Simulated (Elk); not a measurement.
**Single-point calculation of AlN**

AlN (F-43m, 2 atoms in the cell), computed with DFT, PBEsol, all-electron APW+lo, Dirac cores, scalar-relativistic bands; ground state, no spin polarisation (Elk 11.2.3 (patched build)).

The structure derives from a Materials Project entry.

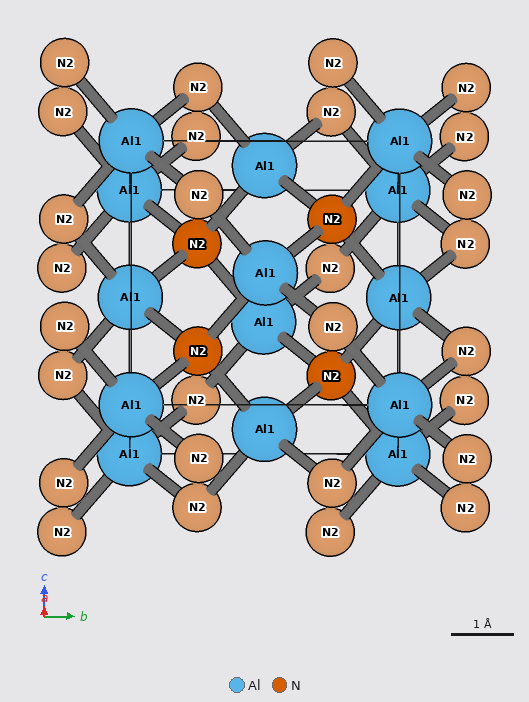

*The structure as given in the input (ball-and-stick view of the cell 4 times as large as that of the calculation, set on its symmetry axes, seen at an oblique angle; neighbours outside the cell are drawn fainter; atoms are numbered from 1 in the order of the input).*

### Results in brief

- outcome: converged
- space group (tolerance 0.01 Å): F-43m (216)
- total energy: −297.009828 hartree
- Fermi energy: 0.241036 hartree
- gap on the k-point mesh: 3.20 eV
- hardware: 1 thread of Arm Neoverse V2, 24 GiB of memory available, shared host
- wall time: 39 s
- peak memory: 0.05 GiB

### Notes

The program warns: core states of species 1 leak from the muffin-tin.

### The input (elk.in)
```
tasks
  0

xctype
  22

rgkmax
  7.5

gmaxvr
  14.0

lmaxapw
  9

lmaxo
  7

lmaxi
  2

nrmtscf
  1.5

lradstp
  4

nempty
  5

epspot
  1e-06

epsengy
  0.0001

maxscl
  150

swidth
  0.001

sppath
  './'

avec
  0.00000000000 4.12714968559 4.12714968559
  4.12714968559 0.00000000000 4.12714968559
  4.12714968559 4.12714968559 0.00000000000

atoms
  2
  'Al.in'
  1
  0.000000000000 0.000000000000 0.000000000000   0.000 0.000 0.000
  'N.in'
  1
  0.250000000000 0.250000000000 0.250000000000   0.000 0.000 0.000

ngridk
  10 10 10
```

Run as:
```bash
OMP_NUM_THREADS=1 elk
```

### Standard output
```
┌─────────────────────────────────┐
│ Elk code version 11.2.3 started │
└─────────────────────────────────┘

Info(readinput): the functional depends on the density's gradient
 twice the muffin-tin radial points are taken where nrmtscf is not given

┌──────────────────┐
│ Current task : 0 │
└──────────────────┘

Warning(gndstate): core states of species 1 leak from the muffin-tin :   0.4108029570E-02

┌──────────────────┐
│ Elk code stopped │
└──────────────────┘
```

### INFO.OUT (set-up, first and last loops)
```
┌─────────────────────────┐
│ Elk code version 11.2.3 │
└─────────────────────────┘

All units are atomic (Hartree, Bohr, etc.)

┌─────────────────────────────────────────────────┐
│ Ground-state run starting from atomic densities │
└─────────────────────────────────────────────────┘

Lattice vectors :
   0.000000000       4.127149686       4.127149686
   4.127149686       0.000000000       4.127149686
   4.127149686       4.127149686       0.000000000

Reciprocal lattice vectors :
 -0.7612015296      0.7612015296      0.7612015296
  0.7612015296     -0.7612015296      0.7612015296
  0.7612015296      0.7612015296     -0.7612015296

Unit cell volume      :    140.5984901
Brillouin zone volume :    1.764245215

Muffin-tin inner radius fraction :   0.1000000000E-01

Nuclei treated as point charges

Species : 1 (Al)
 parameters loaded from : Al.in
 name : aluminium
 nuclear charge    :   -13.00000000
 electronic charge :    13.00000000
 atomic mass :    49184.33496
 muffin-tin radius :    1.790000000
 number of radial points in muffin-tin :    597
 inner part over the whole radius :   0.9573586387E-02
 number on inner part of muffin-tin    :    417
 approximate nuclear radius :   0.5839653600E-04
 number of mesh points to nuclear radius :    197
 atomic positions (lattice), magnetic fields (Cartesian) :
  1 :   0.00000000  0.00000000  0.00000000    0.00000000  0.00000000  0.00000000

Species : 2 (N)
 parameters loaded from : N.in
 name : nitrogen
 nuclear charge    :   -7.000000000
 electronic charge :    7.000000000
 atomic mass :    25532.65216
 muffin-tin radius :    1.470000000
 number of radial points in muffin-tin :    449
 inner part over the whole radius :   0.9543553864E-02
 number on inner part of muffin-tin    :    309
 approximate nuclear radius :   0.4939692610E-04
 number of mesh points to nuclear radius :    139
 atomic positions (lattice), magnetic fields (Cartesian) :
  1 :   0.25000000  0.25000000  0.25000000    0.00000000  0.00000000  0.00000000

Total number of atoms per unit cell :    2
Total muffin-tin volume :    37.32992025
 ratio of muffin-tin to unit cell volume :   0.2655072627

Spin treatment :
 spin-unpolarised

Number of Bravais lattice symmetries :   48
Number of crystal symmetries         :   24
Crystal has no inversion symmetry
Complex Hermitian eigensolver will be used

k-point grid :     10    10    10
k-point offset :    0.000000000       0.000000000       0.000000000
k-point set is reduced with full crystal symmetry group
Total number of k-points :       73

Muffin-tin radius times maximum |G+k| :    7.500000000
 using average radius
Maximum |G+k| for APW functions       :    4.601226994
Maximum (1/2)|G+k|²                   :    10.58564492
Maximum |G| for potential and density :    14.00000000
Constant for pseudocharge density :    6
 order of it for each species :   13  13
 order of it for pair densities of each species (exact exchange by exxq0 0: 14) :   13   9
Radial integration step length :    4

G-vector grid sizes :     27    27    27
Number of G-vectors :     6423

Maximum angular momentum used for
 APW functions            :    9
 outer part of muffin-tin :    7
 inner part of muffin-tin :    2

Total nuclear charge    :   -20.00000000
Total core charge       :    6.000000000
Total valence charge    :    14.00000000
Total excess charge     :    0.000000000
Total electronic charge :    20.00000000

Effective Wigner radius, rₛ :    1.188376397

Number of empty states         :     10
Total number of valence states :     18
Total number of core states    :      6

Third-order local-orbitals added for an l without core states : T
Total number of local-orbitals :     28

Exchange-correlation functional :     22     0     0
 PBEsol, Phys. Rev. Lett. 100, 136406 (2008)
 gradient requirement :    1
 generalised gradient approximation (GGA)

Smearing type :    3
 Fermi-Dirac
Smearing width :   0.1000000000E-02
Effective electronic temperature (K) :    315.7750248

Mixing type :    3
 Broyden mixing, J. Phys. A: Math. Gen. 17, L317 (1984)

Kohn-Sham potential initialised from atomic data

┌──────────────────────────────┐
│ Self-consistent loop started │
└──────────────────────────────┘

┌─────────────────┐
│ Loop number : 1 │
└─────────────────┘

Energies :
 Fermi                       :     0.77628508301091E-01
 sum of occupied eigenvalues :     -157.32691237762
 electron kinetic            :      298.21707143627
 core electron kinetic       :      224.28632695665
 Coulomb                     :     -570.31422114284
 Coulomb potential           :     -419.99643039816
 nuclear-nuclear             :     -69.385184965959
 electron-nuclear            :     -583.63412416186
 Hartree                     :      82.705087984977
 Madelung                    :     -360.31600594377
 xc potential                :     -35.547553415736
 exchange                    :     -24.313771704434
 correlation                 :    -0.86129953050769
 electron entropic           :    -0.21417215964370E-11
 total energy                :     -297.27222094151

Charges :
 core                        :    6.000000000
 valence                     :    14.00000000
 interstitial                :    3.261491176
 muffin-tins (core leakage)
  species : 1 (Al)
   atom 1                    :    10.53501321     (  0.4328182601E-02)
  species : 2 (N)
   atom 1                    :    6.203495613     (  0.5258178200E-05)
 total in muffin-tins        :    16.73850882
 total calculated charge     :    19.99552918
 total charge                :    20.00000000
 error                       :   0.4470820360E-02

[... loops left out ...]

┌──────────────────┐
│ Loop number : 16 │
└──────────────────┘

Energies :
 Fermi                       :     0.24103620071889
 sum of occupied eigenvalues :     -155.54510095458
 electron kinetic            :      297.26514260576
 core electron kinetic       :      224.29724223072
 Coulomb                     :     -569.35656331843
 Coulomb potential           :     -420.34055571611
 nuclear-nuclear             :     -69.385184965959
 electron-nuclear            :     -581.34743915201
 Hartree                     :      81.376060799534
 Madelung                    :     -359.18628546038
 xc potential                :     -32.469687844229
 exchange                    :     -24.050168413128
 correlation                 :    -0.86823911179708
 electron entropic           :    -0.21150086576594E-11
 total energy                :     -297.00982823760

Charges :
 core                        :    6.000000000
 valence                     :    14.00000000
 interstitial                :    3.695252368
 muffin-tins (core leakage)
  species : 1 (Al)
   atom 1                    :    10.67566603     (  0.4108029570E-02)
  species : 2 (N)
   atom 1                    :    5.629081603     (  0.5408081825E-05)
 total in muffin-tins        :    16.30474763
 total calculated charge     :    19.99576271
 total charge                :    20.00000000
 error                       :   0.4237285809E-02

┌──────────────────────────────┐
│ Self-consistent loop stopped │
└──────────────────────────────┘

Warning : core states of species 1 leak from the muffin-tin :   0.4108029570E-02

Wrote STATE.OUT
```

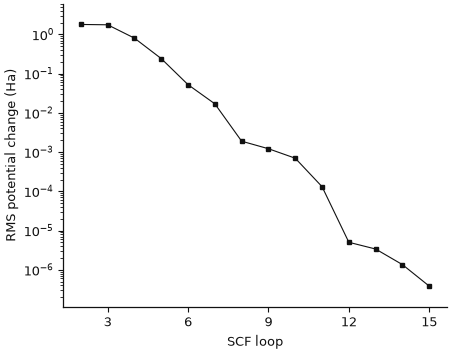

*Convergence of the self-consistent field: RMS potential change against the SCF loop.*

The residual falls at every step.
